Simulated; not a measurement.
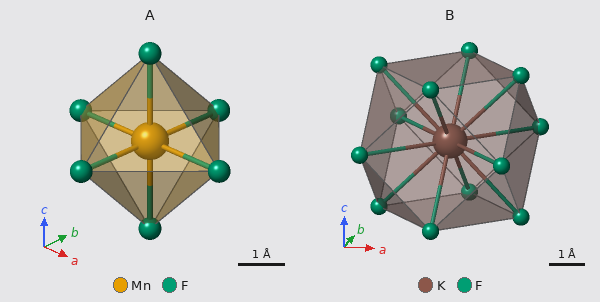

Coordination polyhedra in KMnF3 (Pm-3m). Continuous shape measures are computed against ideal polyhedra (0 is ideal; above about 3 the distortion is strong). Source: the geometry relaxed with DFT PBE, scalar-relativistic, plane waves, PAW.

### Name each polyhedron.

A. MnF6: an essentially ideal octahedron (coordination number 6, S = 0.00; next best trigonal prism, S = 16.7); mean bond 2.13 Å.
B. KF12: an essentially ideal cuboctahedron (coordination number 12, S = 0.00; next best icosahedron, S = 5.3); mean bond 3.01 Å.

The PBE cell relaxation behind this (5 atoms in its input) took 81 s of wall time on one thread of Arm Neoverse V1, with a peak memory of 0.43 GiB. The host was shared with other jobs. The program was a development build.
